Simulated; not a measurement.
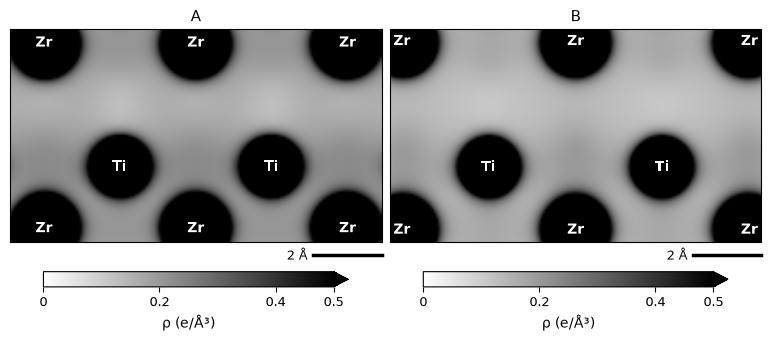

ZrTi. The valence electron density of two cells that differ in size and shape, on the (110) plane of each (indices in the axes of the calculation cell), at one length scale and on one colour scale; one has 18.7 and the other 22.1 Å³ an atom.

Method: DFT LDA, scalar-relativistic, plane waves, PAW.

The larger cell:

```
Zr Ti
1.0
     3.17380    0.00000    0.00000
    -1.58690    2.74859    0.00000
     0.00000    0.00000    5.06470
Zr Ti
1 1
Direct
  0.00000 0.00000 0.00000
  0.33333 0.66667 0.50000
```

The smaller cell: a = 3.123 Å, b = 3.123 Å, c = 4.424 Å, α = 90.00°, β = 90.00°, γ = 120.00°.

> Which panel shows the smaller cell, and what does the compression change?

Panel A is the smaller cell, by 15 % in volume. From the larger cell to the smaller, the shortest Zr–Ti contact goes from 3.13 to 2.85 Å, and the density at its midpoint from 0.16 to 0.22 e/Å³; the pressure goes from −13 to 3.0 GPa.

Run times: of two timed runs behind this (LDA single point; inputs of 2 atoms), the shorter took 39 s of wall time and the longer 42 s, on one thread of Arm Neoverse N1. The hosts were shared, and the program was a development build.
